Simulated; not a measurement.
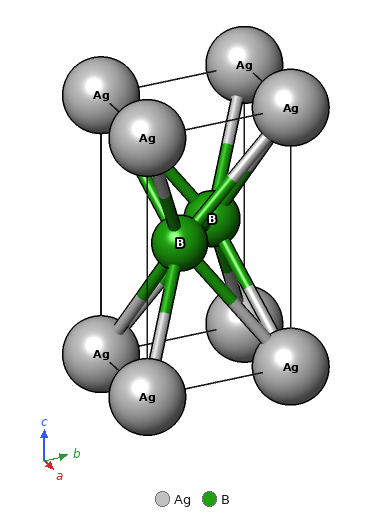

Structure drawing (ball-and-stick), viewed slightly off an axis. The parallelepiped is the conventional unit cell.

AgB$_{2}$, AlB₂ type, space group P6/mmm (No. 191), a = 3.022 Å, b = 3.022 Å, c = 4.058 Å, α = 90.00°, β = 90.00°, γ = 120.00°. The structure comes from a structure as deposited in the Crystallography Open Database. Earlier steps of the study may have refined or changed the cell and positions. The program was used for an electronic-structure calculation on it.

This one geometry was computed with an electronic-structure code (DFT, plane waves, PAW) at four levels of theory: PBE, PBE with spin-orbit coupling, r2SCAN and LDA.

> Which level gives the highest pressure at this volume, and what does that say about its equilibrium volume?

Highest: PBE (0.0 GPa) and PBE with spin-orbit coupling (-0.1 GPa), which points to the largest equilibrium volume. Lowest, with the smallest volume: LDA (-9.6 GPa). Levels within 0.5 GPa of each other can't be told apart.

> How does the band gap change with the level of theory?

All levels give a metal.

> Collect the results in a table.

| level | cutoff (eV) | k-mesh of the run's cell | gap (eV) | pressure (GPa) |
| --- | --- | --- | --- | --- |
| PBE | 420 | 18×18×10 | metal | 0.0 |
| PBE with spin-orbit coupling | 420 | 18×18×10 | metal | -0.1 |
| r2SCAN | 500 | 18×18×10 | metal | -0.9 |
| LDA | 420 | 18×18×10 | metal | -9.6 |

Gaps are taken on the k-mesh or band path of each run.

Wall times with 3 atoms in the input: LDA single point, 35 s; r2SCAN single point, 53 s; PBE single point with spin-orbit coupling, 70 s; PBE single point, 84 s. They ran on one thread of Intel Xeon at 2.5 GHz (Skylake/Cascade Lake), where recorded. This isn't a like-for-like benchmark. Some hosts were shared, so the times are rough. The program was a development build.
